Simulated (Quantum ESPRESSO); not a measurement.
## Single-point calculation, with input and output: W

The run: single-point calculation of W (P-1, 1 atom in the cell). Method and program: Kohn-Sham DFT of a periodic cell, PBE, SSSP 1.3 efficiency PBE, no spin polarisation (Quantum ESPRESSO 7.5).

The structure derives from an entry of the Crystallography Open Database.

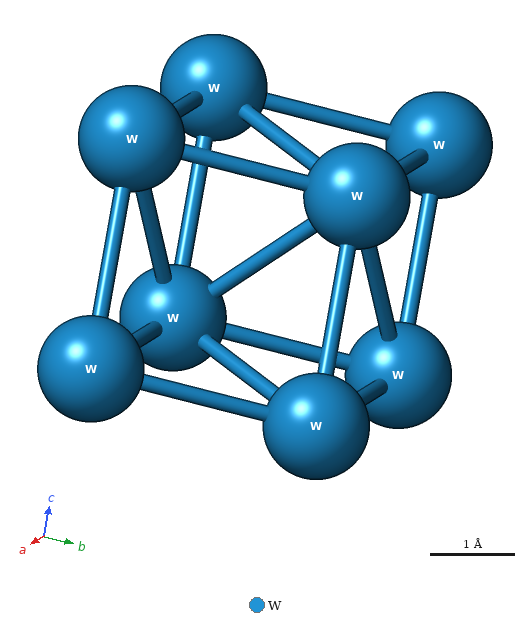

**Figure 1.** The structure (ball-and-stick view of the reduced cell, seen slightly off an axis).

**Summary**

- outcome: converged
- space group (tolerance 0.01 Å): P-1 (2)
- electrons treated: 14
- free energy: −2164.7803 eV
- Fermi energy: 20.893 eV
- gap on the k-point mesh: none (metallic)
- pressure: −4.68 GPa
- largest force (length of the vector): under 0.001 eV/Å
- hardware: 1 thread of Intel Xeon @ 2.90GHz (Ice Lake), 16 GiB of memory available, shared host
- wall time: 65 s
- peak memory: 0.27 GiB

Notes on the run: negative rho. Spin–orbit coupling is left out, which matters for W.

**The input**
```
&CONTROL
  calculation = 'scf'
  prefix = 'pwscf'
  outdir = './tmp'
  pseudo_dir = './pseudo'
  tprnfor = .true.
  tstress = .true.
  disk_io = 'nowf'
/
&SYSTEM
  ibrav = 0
  nat = 1
  ntyp = 1
  ecutwfc = 55
  ecutrho = 440
  nbnd = 13
  occupations = 'smearing'
  smearing = 'fd'
  degauss = 0.00367493
/
&ELECTRONS
  conv_thr = 2d-10
  electron_maxstep = 120
  mixing_beta = 0.5
/
ATOMIC_SPECIES
W    183.8400 W_pbe_v1.2.uspp.F.UPF
CELL_PARAMETERS angstrom
   0.0119230000    2.0082280000    2.0318620000
   2.0297100000    0.0110640000    2.0327210000
   2.0541460000    2.0335240000   -0.0133730000
ATOMIC_POSITIONS crystal
W     -0.0067530000   -0.0087400000    0.0141000000
K_POINTS automatic
11 11 11 0 0 0
```

Launched with:
```bash
OMP_NUM_THREADS=1 pw.x -in pw.in > pw.out
```

**What the program printed**
```
This program is part of the open-source Quantum ESPRESSO suite
     for quantum simulation of materials; please cite
         "P. Giannozzi et al., J. Phys.:Condens. Matter 21 395502 (2009);
         "P. Giannozzi et al., J. Phys.:Condens. Matter 29 465901 (2017);
         "P. Giannozzi et al., J. Chem. Phys. 152 154105 (2020);
          URL
     in publications or presentations arising from this work. More details at

     Subspace diagonalization in iterative solution of the eigenvalue problem:
     a serial algorithm will be used

     G-vector sticks info
     --------------------
     sticks:   dense  smooth     PW     G-vecs:    dense   smooth      PW
     Sum         875     437    151                17591     6207    1243

     Using Slab Decomposition

     bravais-lattice index     =            0
     lattice parameter (alat)  =       5.3987  a.u.
     unit-cell volume          =     112.9054 (a.u.)^3
     number of atoms/cell      =            1
     number of atomic types    =            1
     number of electrons       =        14.00
     number of Kohn-Sham states=           13
     kinetic-energy cutoff     =      55.0000  Ry
     charge density cutoff     =     440.0000  Ry
     scf convergence threshold =      2.0E-10
     mixing beta               =       0.5000
     number of iterations used =            8  plain     mixing
     Exchange-correlation= SLA  PW   PBE  PBE
                           (   1   4   3   4   0   0   0)

     celldm(1)=   5.398662  celldm(2)=   0.000000  celldm(3)=   0.000000
     celldm(4)=   0.000000  celldm(5)=   0.000000  celldm(6)=   0.000000

     crystal axes: (cart. coord. in units of alat)
               a(1) = (   0.004173   0.702952   0.711225 )
               a(2) = (   0.710472   0.003873   0.711526 )
               a(3) = (   0.719025   0.711807  -0.004681 )

     reciprocal axes: (cart. coord. in units 2 pi/alat)
               b(1) = ( -0.705849  0.717616  0.700898 )
               b(2) = (  0.710111 -0.712708  0.700251 )
               b(3) = (  0.693205  0.700064 -0.695989 )

     PseudoPot. # 1 for W  read from file:
     W_pbe_v1.2.uspp.F.UPF
     Pseudo is Ultrasoft + core correction, Zval = 14.0
     Generated by new atomic code, or converted to UPF format
     Using radial grid of  923 points,  8 beta functions with:
                l(1) =   0
                l(2) =   0
                l(3) =   0
                l(4) =   1
                l(5) =   1
                l(6) =   2
                l(7) =   2
                l(8) =   3
     Q(r) pseudized with  6 coefficients,  rinner =    1.350   1.350   1.350
                                                       1.350   1.350   1.350
                                                       1.350

     atomic species   valence    mass     pseudopotential
     W                14.00   183.84000     W ( 1.00)

     No symmetry found

   Cartesian axes

     site n.     atom                  positions (alat units)
         1        W      tau(   1) = (   0.0039005   0.0052556  -0.0110876  )

     number of k points=   666  Fermi-Dirac smearing, width (Ry)=  0.0037

     Number of k-points >= 100: set verbosity='high' to print them.

     Dense  grid:    17591 G-vectors     FFT dimensions: (  40,  40,  40)

     Smooth grid:     6207 G-vectors     FFT dimensions: (  25,  25,  25)

     Initial potential from superposition of free atoms

     starting charge      13.8997, renormalised to      14.0000

     negative rho (up, down):  6.336E-02 0.000E+00
     Starting wfcs are   13 randomized atomic wfcs

     Self-consistent Calculation

     iteration #  1     ecut=    55.00 Ry     beta= 0.50
     Davidson diagonalization with overlap
     ethr =  1.00E-02,  avg # of iterations =  4.1

     Threshold (ethr) on eigenvalues was too large:
     Diagonalizing with lowered threshold

     Davidson diagonalization with overlap
     ethr =  4.04E-04,  avg # of iterations =  1.1

     negative rho (up, down):  6.508E-02 0.000E+00

     total energy              =    -159.10171935 Ry
     estimated scf accuracy    <       0.05740878 Ry

     iteration #  2     ecut=    55.00 Ry     beta= 0.50
     Davidson diagonalization with overlap
     ethr =  4.10E-04,  avg # of iterations =  1.9

     negative rho (up, down):  6.690E-02 0.000E+00

     total energy              =    -159.10815754 Ry
     estimated scf accuracy    <       0.00260169 Ry

     iteration #  3     ecut=    55.00 Ry     beta= 0.50
     Davidson diagonalization with overlap
     ethr =  1.86E-05,  avg # of iterations =  2.3

     negative rho (up, down):  6.793E-02 0.000E+00

     total energy              =    -159.10840615 Ry
     estimated scf accuracy    <       0.00023554 Ry

     iteration #  4     ecut=    55.00 Ry     beta= 0.50
     Davidson diagonalization with overlap
     ethr =  1.68E-06,  avg # of iterations =  2.1

     negative rho (up, down):  6.784E-02 0.000E+00

     total energy              =    -159.10841826 Ry
     estimated scf accuracy    <       0.00000125 Ry

     iteration #  5     ecut=    55.00 Ry     beta= 0.50
     Davidson diagonalization with overlap
     ethr =  8.93E-09,  avg # of iterations =  4.0

     negative rho (up, down):  6.775E-02 0.000E+00

     total energy              =    -159.10841930 Ry
     estimated scf accuracy    <       0.00000014 Ry

     iteration #  6     ecut=    55.00 Ry     beta= 0.50
     Davidson diagonalization with overlap
     ethr =  1.00E-09,  avg # of iterations =  1.0

     negative rho (up, down):  6.771E-02 0.000E+00

     total energy              =    -159.10841930 Ry
     estimated scf accuracy    <       0.00000002 Ry

     iteration #  7     ecut=    55.00 Ry     beta= 0.50
     Davidson diagonalization with overlap
     ethr =  1.09E-10,  avg # of iterations =  3.0

     negative rho (up, down):  6.771E-02 0.000E+00

     total energy              =    -159.10841931 Ry
     estimated scf accuracy    <          4.0E-10 Ry

     iteration #  8     ecut=    55.00 Ry     beta= 0.50
     Davidson diagonalization with overlap
     ethr =  2.86E-12,  avg # of iterations =  2.0

     negative rho (up, down):  6.771E-02 0.000E+00

     End of self-consistent calculation

     Number of k-points >= 100: set verbosity='high' to print the bands.

     the Fermi energy is    20.8930 ev

!    total energy              =    -159.10841931 Ry
     estimated scf accuracy    <          6.1E-11 Ry
     smearing contrib. (-TS)   =      -0.00058967 Ry
     internal energy E=F+TS    =    -159.10782964 Ry

     The total energy is F=E-TS. E is the sum of the following terms:
     one-electron contribution =     -17.26796648 Ry
     hartree contribution      =      16.47592927 Ry
     xc contribution           =     -41.19393054 Ry
     ewald contribution        =    -117.12186188 Ry

     convergence has been achieved in   8 iterations

     negative rho (up, down):  6.771E-02 0.000E+00

     Forces acting on atoms (cartesian axes, Ry/au):

     atom    1 type  1   force =     0.00000000    0.00000000    0.00000000

     Total force =     0.000000     Total SCF correction =     0.000000

     Computing stress (Cartesian axis) and pressure

     negative rho (up, down):  6.771E-02 0.000E+00
          total   stress  (Ry/bohr**3)                   (kbar)     P=      -46.82
  -0.00027469   0.00016552  -0.00005163          -40.41       24.35       -7.60
   0.00016552  -0.00044013  -0.00007086           24.35      -64.75      -10.42
  -0.00005163  -0.00007086  -0.00024002           -7.60      -10.42      -35.31

=------------------------------------------------------------------------------=
   JOB DONE.
=------------------------------------------------------------------------------=
```

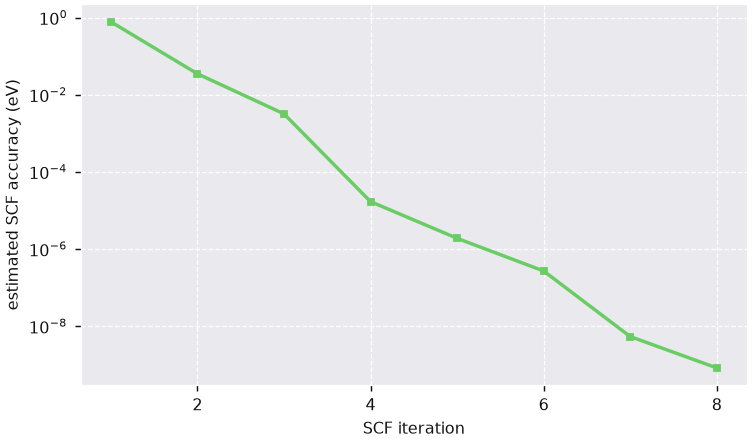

**Figure 2.** Convergence of the self-consistent field: estimated SCF accuracy against the iteration. The field takes 8 iterations in all.
